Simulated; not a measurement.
# Fe13Co3: what the electrons do

Space group P4/mmm; spin-polarised. Net moment 40.0 μB in the 16-atom cell of the calculation; not all magnetic orders were tried. r2SCAN tends to overestimate the moments of metals. The cell comes from a database of computed structures, not from a measurement.

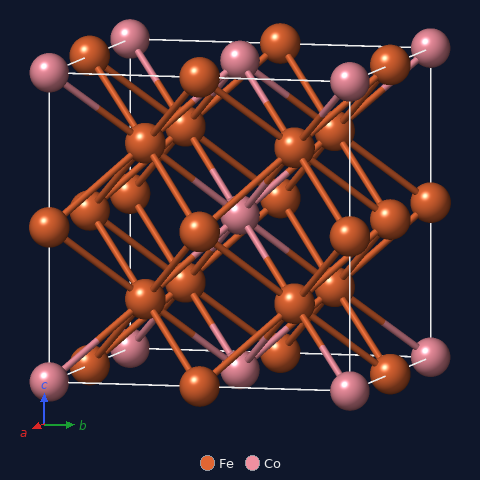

The conventional cell.

```cif
data_structure
_symmetry_space_group_name_H-M 'P 1'
_symmetry_Int_Tables_number 1
_cell_length_a 5.6927
_cell_length_b 5.6927
_cell_length_c 5.6911
_cell_angle_alpha 90.000
_cell_angle_beta 90.000
_cell_angle_gamma 90.000
_cell_volume 184.43
loop_
_atom_site_label
_atom_site_type_symbol
_atom_site_fract_x
_atom_site_fract_y
_atom_site_fract_z
_atom_site_occupancy
Fe1 Fe 0.50000 0.00000 0.50000 1
Fe2 Fe 0.74829 0.25171 0.75230 1
Fe3 Fe 0.25171 0.74829 0.24770 1
Fe4 Fe 0.25171 0.74829 0.75230 1
Fe5 Fe 0.25171 0.25171 0.75230 1
Fe6 Fe 0.00000 0.00000 0.50000 1
Fe7 Fe 0.74829 0.25171 0.24770 1
Fe8 Fe 0.74829 0.74829 0.75230 1
Fe9 Fe 0.74829 0.74829 0.24770 1
Fe10 Fe 0.00000 0.50000 0.50000 1
Fe11 Fe 0.50000 0.00000 0.00000 1
Fe12 Fe 0.25171 0.25171 0.24770 1
Fe13 Fe 0.00000 0.50000 0.00000 1
Co1 Co 0.00000 0.00000 0.00000 1
Co2 Co 0.50000 0.50000 0.50000 1
Co3 Co 0.50000 0.50000 0.00000 1
```

Theory: DFT r2SCAN, scalar-relativistic, plane waves, PAW.

Core electrons are frozen (PAW), so the maps are meaningful between the atoms, not at the nuclei.

## 1. Bonding charge

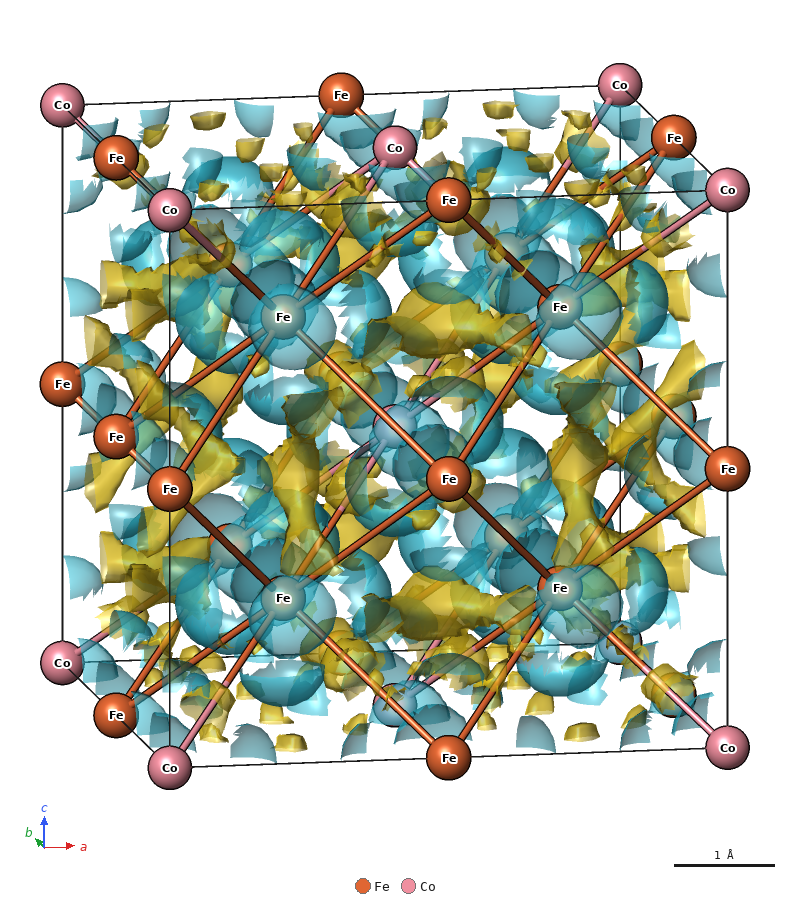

*Deformation density (self-consistent density less superposed neutral spherical atoms): yellow surfaces at +0.02 and cyan ones at −0.02 e/Å³, in the conventional cell seen slightly off an axis (the regions close to the nuclei are left out). Cores are masked to 0.9 Å (Fe) and 0.8 Å (Co).*

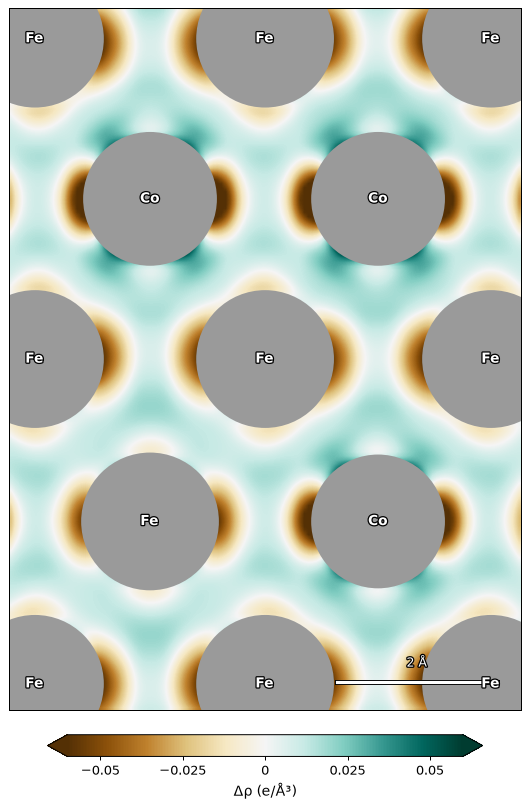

Also shown: a map on the (11̄0) plane of the conventional cell, with grey discs over the atomic cores.

**Describe the bonding charge.**

Co–Fe (2.45 Å): Δρ is +0.018 e/Å³ at the midpoint.
Fe–Fe (2.46 Å): Δρ is +0.02 e/Å³ at the midpoint.
Co–Co (2.85 Å): Δρ is +0.010 e/Å³ at the midpoint.
Over the whole cell, outside the masked cores, the largest gain, 0.03 e/Å³, lies 1.0 Å from a cobalt nucleus and 1.5 Å from an iron one, and the largest loss, 0.06 e/Å³, lies 0.9 Å from a cobalt nucleus.
In all about 0.12 e an atom is rearranged against the free atoms.
Bader charges: Fe −0.01 to +0.10 and Co −0.26 e. Among metals such charges hang on how the charge between the atoms is shared out.

## 2. States by energy

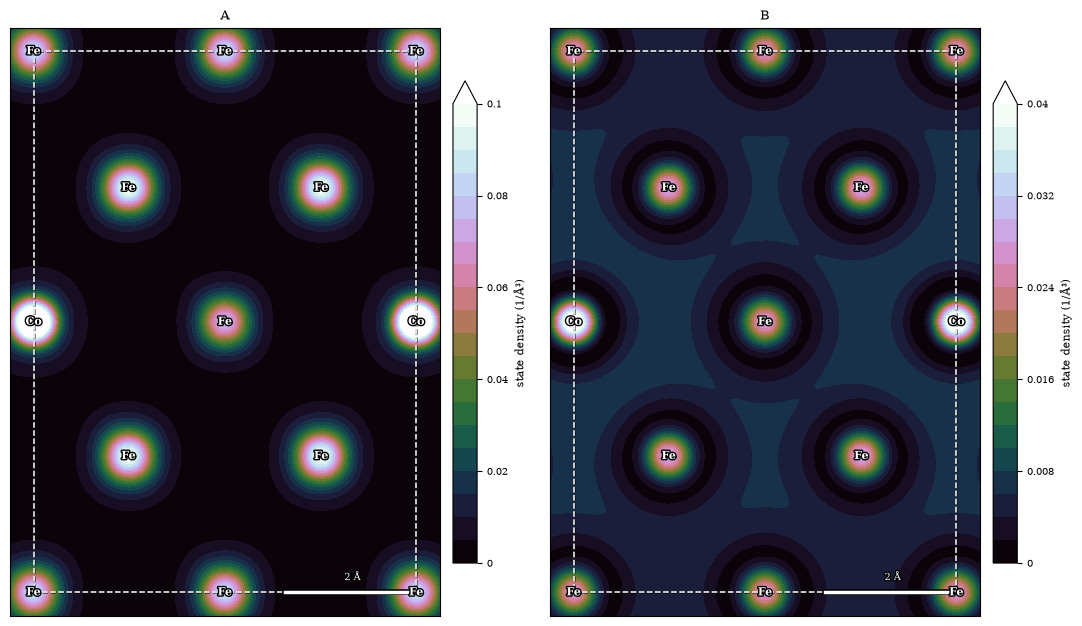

Fe13Co3: densities of the states in two energy windows, on the (011) plane of the conventional cell.

**Match the panels to the energy ranges (zero at the Fermi level): −9.4 to −6.3 eV and −6.3 to −3.1 eV.**

Panel A: −6.3 to −3.1 eV, the middle third of the occupied valence band, mainly Fe 3d (65 %), Co 3d (15 %) and Fe 4s (15 %).
Panel B: −9.4 to −6.3 eV, the lower third of the occupied valence band, mainly Fe 4s (75 %) and Co 4s (20 %).
The characters are Löwdin shares on a minimal set of atomic orbitals.

## 3. Change of volume

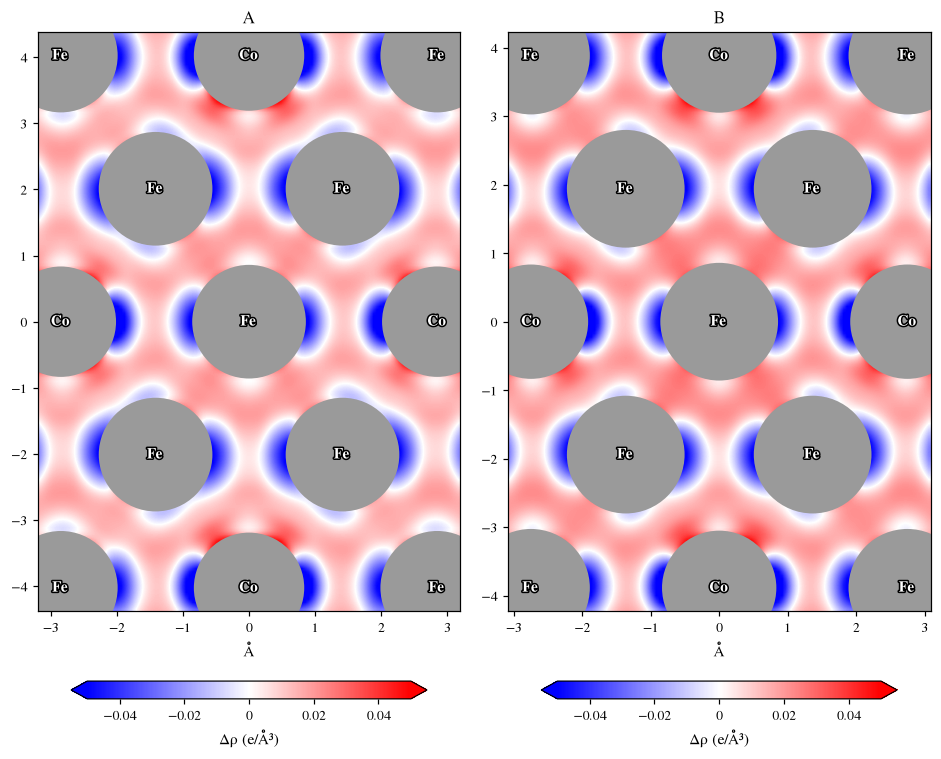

Fe13Co3: deformation density on the (101) plane of the conventional cell at two volumes, with the same fractional coordinates and one colour scale. Grey discs cover the cores. Panel B has 90 % of the volume of panel A.

**What changes between the database cell and the scaled one?**

From A to B, Co–Fe goes from 2.45 to 2.36 Å, and Δρ at its midpoint from +0.018 to +0.02 e/Å³.
- From A to B, Fe–Fe goes from 2.46 to 2.37 Å, and Δρ at its midpoint from +0.02 to +0.03 e/Å³.
- The pressure is 0 GPa in A and 25 GPa in B.
- The rearranged charge is 0.12 e an atom in A and 0.12 e in B.
- The net moment is 40.05 μB a cell in A and 38.17 μB in B.

## 4. Putting it together

The two pressures give a mean stiffness −ΔP/Δln V of about 236 GPa over this range, with the atoms held at their fractional positions.

Run times: 5.1 min (base cell), 82 s (state densities) and 4.5 min (scaled cell), on 4 threads of Intel(R) Xeon(R) Platinum 8259CL CPU @ 2.50GHz (Skylake/Cascade Lake), with other jobs on the host.
